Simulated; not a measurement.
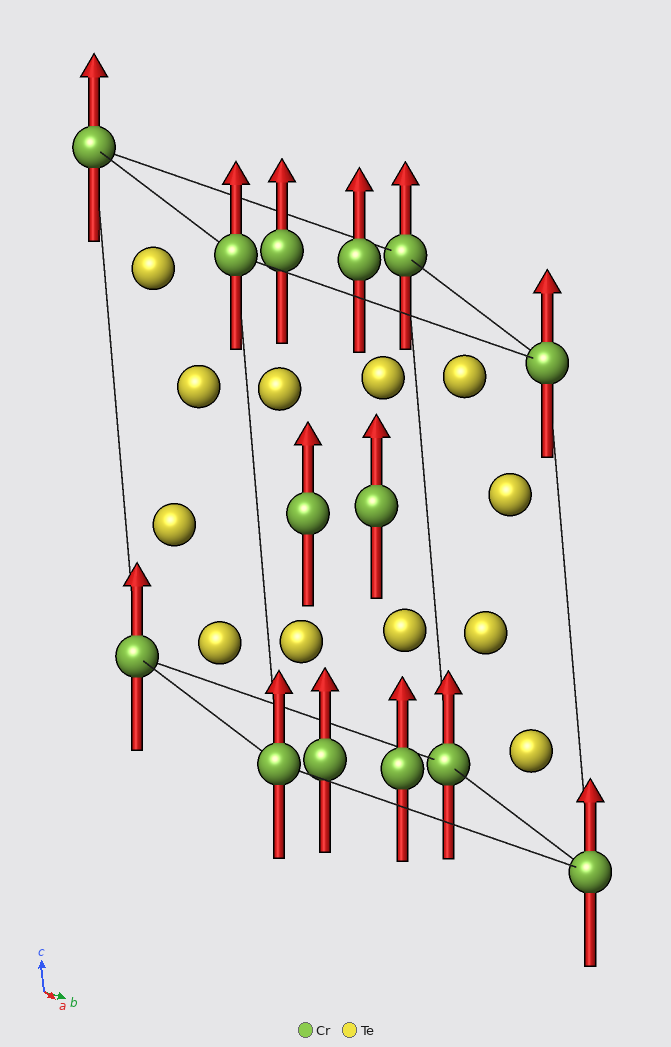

This spheres-only model is shown slightly off an axis. Atoms at the boundary of the cell (the run's own, in a reduced setting) (the box) are drawn once for each face, edge or corner they touch. Arrows are the site magnetic moments above 0.25 μB (those induced on non-metal atoms are left out); longer means larger, and red and blue are up and down (without spin-orbit coupling the axis itself is arbitrary).

This is the state reached for Cr$_{5}$Te$_{8}$. Run with DFT PBE, scalar-relativistic, plane waves, PAW and these settings: E_cut = 420 eV, k-points about 0.17 Å⁻¹ apart, Gaussian smearing of 0.1 eV, collinear spins.

Q: Characterise the magnetic order.

A: Ferromagnetic (within this cell). Site moments: 5 Cr +2.9 to +3.1 μB. The net spin moment of the whole cell is 14.4 μB, including what lies between the atoms and on sites without an arrow.

The structure comes from a structure listed in the Materials Project. The picture shows the end point of a geometry optimisation with the program, DFT PBE, scalar-relativistic, plane waves, PAW.

Run time: a run of the PBE cell relaxation behind this (13 atoms in its input) took 7.3 min of wall time on 8 threads of Arm Neoverse V1, with a peak memory of 4.8 GiB. The host was shared with other jobs. The program was a development build.
